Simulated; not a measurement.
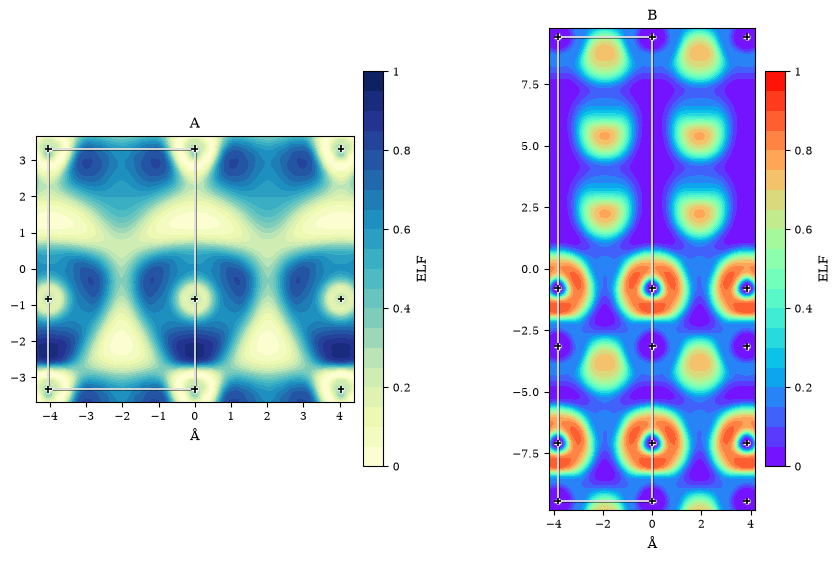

The electron localisation function of 2 systems, each on a plane through atoms (crosses mark nuclei in the plane).

These are results of an electronic-structure code, DFT PBE, scalar-relativistic, plane waves, PAW, not measurements.

System 1: ZnS, the (010) plane of the conventional cell. Space group P6₃mc; a structure from a database of computed crystals, not necessarily the ambient phase.

System 2: AlAs, the (010) plane of the conventional cell. Space group P6₃mc; a structure from a database of computed crystals, not necessarily the ambient phase.

```xyz
4
Lattice="4.0417 0.0000 0.0000 -2.0208 3.5002 0.0000 0.0000 0.0000 6.6412" Properties=species:S:1:pos:R:3 pbc="T T T"
Al    0.0000    2.3335    0.0046
Al    2.0208    1.1667    3.3252
As    0.0000    2.3335    2.4924
As    2.0208    1.1667    5.8130
```

Match each panel to its system.

Panel A is system 2, AlAs: the plane holds Al and As. Al–As (2.49 Å): the ELF peaks at about 0.90 between the atoms; a shared electron pair. Panel B is system 1, ZnS: the plane holds Zn and S. Zn–S (2.36 Å): the ELF peaks at about 0.90 in the valence shell of S, 0.9 Å from its nucleus, and is about 0.55 at the midpoint.

Time and hardware: of two timed runs behind this (PBE cell relaxation; inputs of 4 to 12 atoms), the shorter needed 24 s of wall time and the longer 86 s, on 1 to 4 threads of Arm Neoverse V2 or Intel Xeon Platinum 8259CL (Skylake/Cascade Lake). The hosts were shared with other jobs. The program was a development build.
